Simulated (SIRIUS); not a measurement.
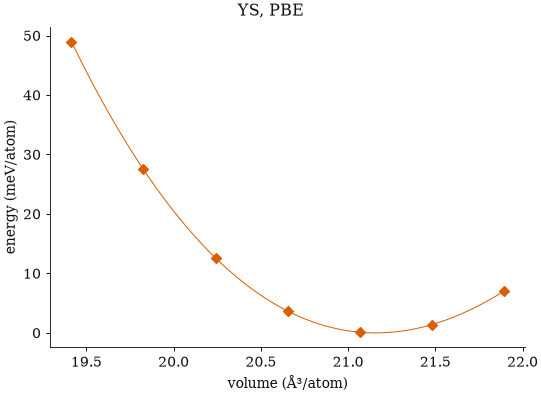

The plot gives the computed energy against volume for YS, space group Fm-3m (No. 225).

Cell as given: a = 3.880 Å, b = 3.880 Å, c = 3.880 Å, α = 60.00°, β = 60.00°, γ = 60.00°; 2 atoms.

How it was computed, with SIRIUS 7.12.0: plane-wave DFT, no spin polarisation; energies at scaled volumes of the given cell, shape and fractions fixed, counted from the fit's minimum, third-order Birch-Murnaghan fit. Level: PBE.

| setting | value |
| --- | --- |
| k mesh | 8×8×8 |
| occupations | Fermi–Dirac |
| smearing width | 0.05 eV |
| potentials | dojo sr pbe 0.4.1 standard |
| wave cutoff | 983 eV |
| density cutoff | 3932 eV |

This calculation gives: equilibrium volume 21.16 Å³/atom and bulk modulus 93.7 GPa.

Now S is replaced by Se on all its sites, which gives YSe in the same structure. The second calculation uses wave cutoff 1176.756 eV. Predict the effect.

The equilibrium volume rises from 21.16 to 24.04 Å³/atom (+14 %) and the bulk modulus falls from 93.7 to 78.3 GPa (−16 %).

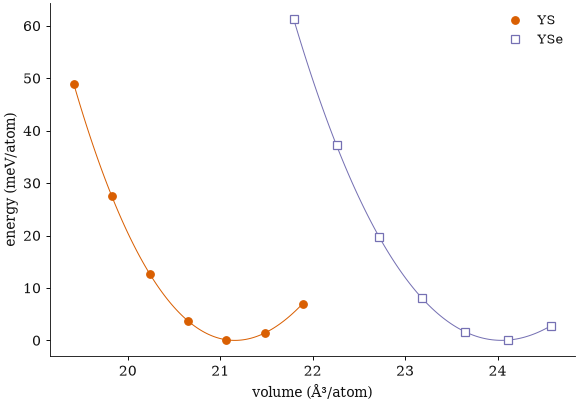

The two results together.

V0 and the bulk modulus come from third-order Birch–Murnaghan fits.

Time and hardware: of two timed runs behind this (PBE equation of state; inputs of 2 atoms), the shorter took 1.8 min of wall time and the longer 5.8 min, on one thread of AMD EPYC 7R43 (Zen 3) or AMD EPYC 9R45 (Zen 5). The hosts were shared with other jobs, which can slow a run.
